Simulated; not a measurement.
## TlPd₃: an electron-density study

Space group I4/mmm; the calculation finds a residual pressure of about 8 GPa at this fixed cell.

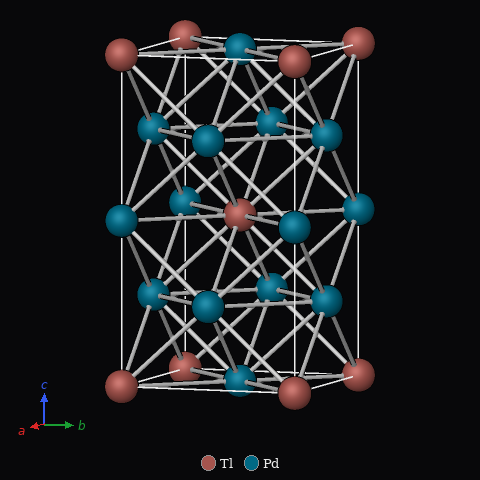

The conventional cell.

```cif
data_structure
_symmetry_space_group_name_H-M 'P 1'
_symmetry_Int_Tables_number 1
_cell_length_a 4.1460
_cell_length_b 4.1460
_cell_length_c 7.4970
_cell_angle_alpha 90.000
_cell_angle_beta 90.000
_cell_angle_gamma 90.000
_cell_volume 128.87
loop_
_atom_site_label
_atom_site_type_symbol
_atom_site_fract_x
_atom_site_fract_y
_atom_site_fract_z
_atom_site_occupancy
Tl1 Tl 0.00000 0.00000 0.00000 1
Tl2 Tl 0.50000 0.50000 0.50000 1
Pd1 Pd 0.00000 0.50000 0.25000 1
Pd2 Pd 0.50000 0.00000 0.75000 1
Pd3 Pd 0.50000 0.00000 0.25000 1
Pd4 Pd 0.00000 0.50000 0.75000 1
Pd5 Pd 0.50000 0.50000 0.00000 1
Pd6 Pd 0.00000 0.00000 0.50000 1
```

The calculation used DFT PBE, scalar-relativistic, plane waves, PAW.

Core electrons are frozen (PAW), so the maps are meaningful between the atoms, not at the nuclei.

### 1. Bonding charge

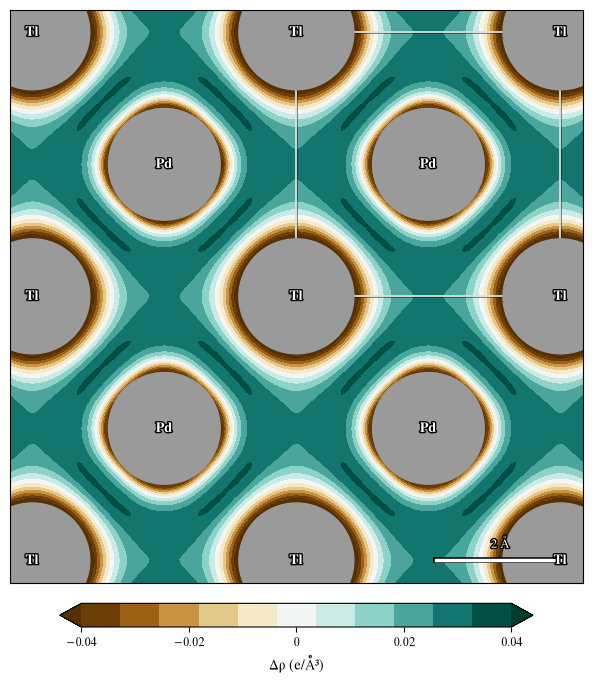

Bonding charge density, ρ(crystal) − Σ ρ(neutral atoms): a map on the (001) plane of the conventional cell, with grey discs over the atomic cores. Cores are masked to 0.9 Å (Tl) and 0.9 Å (Pd).

Describe the bonding charge.

Pd–Tl (2.79 Å): Δρ is +0.04 e/Å³ at the midpoint (this contact isn't in the plane drawn).
Pd–Pd (2.79 Å): Δρ is +0.05 e/Å³ at the midpoint (this contact isn't in the plane drawn).
Over the whole cell, outside the masked cores, the largest gain, 0.05 e/Å³, lies 1.6 Å from a palladium nucleus and 2.1 Å from a thallium one, and the largest loss lies at the edge of the masked core of Pd.
In all about 0.33 e an atom is rearranged against the free atoms.

### 2. Taking out a sublattice

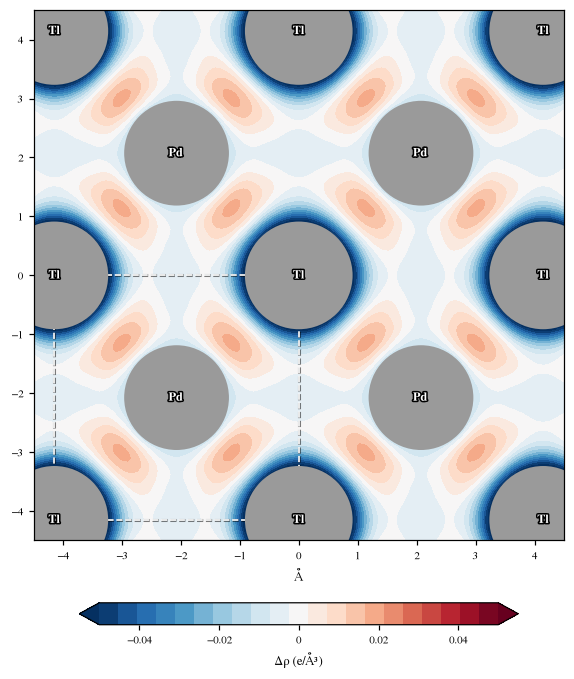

Density of the crystal less the densities of its Tl sublattice and of the rest (Pd), each computed alone with the atoms in place (the rest without spin, the Tl sublattice without): a map on the (001) plane of the conventional cell, with grey discs over the atomic cores. Cores are masked to 0.9 Å (Tl) and 0.9 Å (Pd).

How does charge move when the Tl sublattice is put in?

Over the whole cell, outside the masked cores, the largest gain, 0.04 e/Å³, lies 1.3 Å from a palladium nucleus and 1.5 Å from a thallium one, and the largest loss lies at the edge of the masked core of Tl.
About 0.5 e is rearranged for each Tl atom.
By Bader's partition Tl carries +0.44 e, so it gives electrons to the rest. Among metals such charges hang on how the charge between the atoms is shared out.

How much energy binds the Tl sublattice to the rest, with both frozen?

E(crystal) − E(Tl sublattice) − E(rest) is −3.1 eV for each Tl atom (negative: bound). The references are the frozen sublattices, not the elements, so this isn't a formation energy. A moment in a sublattice run without spin would make it less negative.

### 3. Moving an atom

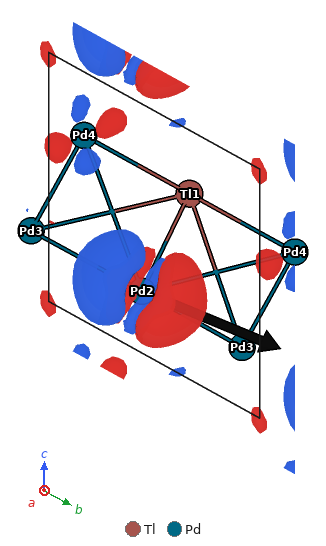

Pd2 was moved by 0.10 Å roughly along [0 1 0] in the axes of the cell drawn (arrow, not to scale). Change of the density less the rigid motion of the neutral atom's own density: blue surfaces at +0.008 and red ones at −0.008 e/Å³, in the cell of the calculation (origin moved) seen along the a axis.

Describe the electronic response.

About 0.09 e is rearranged in the cell. Outside the cores the largest gain lies at the edge of the masked core of Pd, and the largest loss lies there too, on other sides.

How much does the computed force on the atom change?

The force on it changes by 0.76 eV/Å along the move, against it: a stiffness of about 7.6 eV/Å² for this sublattice shift.

### 4. Change of volume

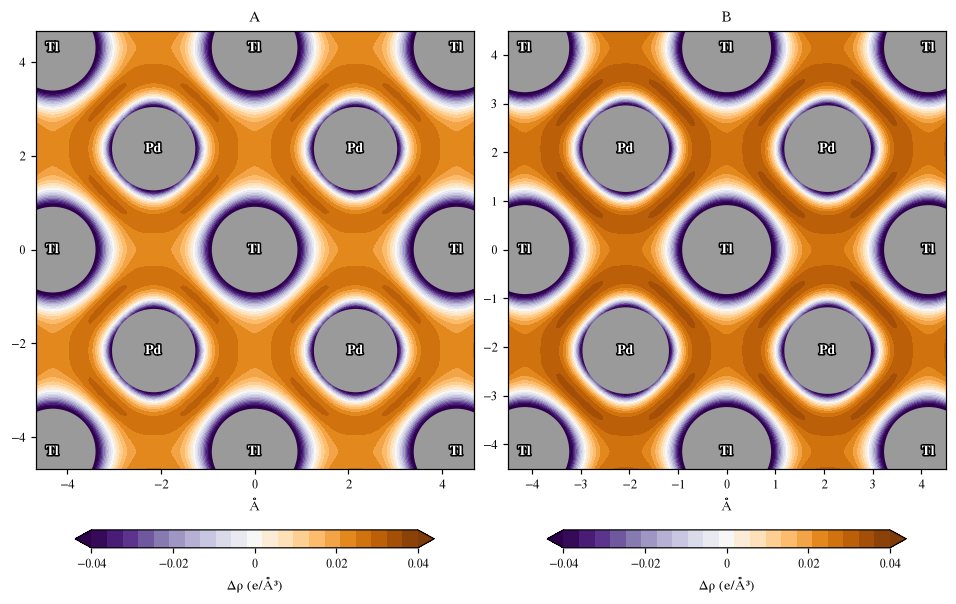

TlPd₃: deformation density on the (001) plane of the conventional cell at two volumes, with the same fractional coordinates and one colour scale. Grey discs cover the cores.

How do the two volumes compare, and how does the bonding charge respond?

A is the larger cell: A has 112 % of the volume of B. The pressure is 8.5 GPa in B and −6.7 GPa in A. The rearranged charge is 0.33 e an atom in B and 0.33 e in A.

### 5. Putting it together

The two pressures give a mean stiffness −ΔP/Δln V of about 134 GPa over this range, with the atoms held at their fractional positions.

Cost: 5 timed runs behind this needed 12 s to 3.7 min of wall time each (median 56 s), on one thread of Arm Neoverse N1. Launch command: `dft run input.yaml --threads 1 --pin off --max-ram 2560MiB --backend cpu --events-out ev --progress --plain --runs-dir out`. The hosts were shared, so the times are rough. The program was a development build.
